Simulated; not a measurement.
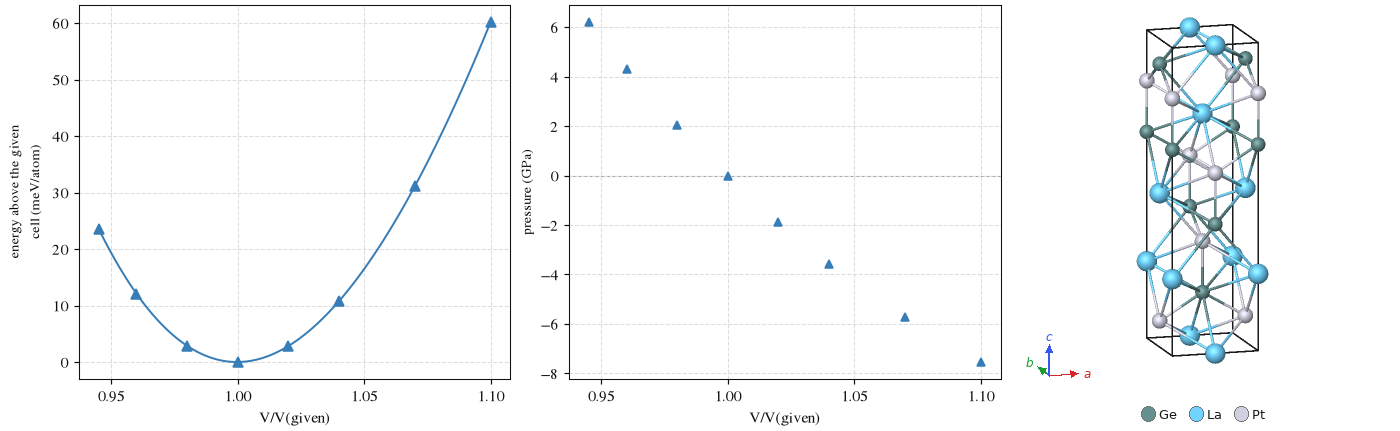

The figure shows the energy above the given cell and pressure against V/V(given) for LaGePt, space group I4_1md (No. 109). The conventional cell is drawn beside the plot.

Cell as given: a = 8.164 Å, b = 8.164 Å, c = 8.164 Å, α = 149.45°, β = 149.45°, γ = 43.75°; 6 atoms.

Method: plane-wave density functional theory, PAW datasets, Gaussian smearing 0.05 eV: equation of state, the given cell scaled in volume with shape and atoms relaxed at each volume (as far as symmetry leaves them free); third-order Birch-Murnaghan fit. Level: PBE, no spin polarisation.

```csv
setting,value
PAW set,soft_2
wave cutoff,420 eV
k mesh,10×10×10
```

V(given) is 23.37 Å³/atom.

Q: How stiff is the solid, and where is its volume at rest?

A: A third-order Birch–Murnaghan fit gives V0 = 23.36 Å³/atom, B0 = 97.7 GPa and B′ = 4.5.

Q: What does the pressure do across the range?

A: It falls from 6.2 GPa at V/V(given) 0.945 to −7.5 GPa at 1.100, and changes sign near 1.000.

Q: Is there a gap?

A: No, the levels on the k mesh show a metal at every point.

Wall time of the runs with 6 atoms in the input, where recorded: PBE fixed-volume relaxation (7 runs), 37 to 47 s each; PBE single point, 68 s. They ran on 4 threads of Intel Xeon 6975P-C (Granite Rapids). This isn't a like-for-like benchmark. The hosts were shared, and the program was a development build.
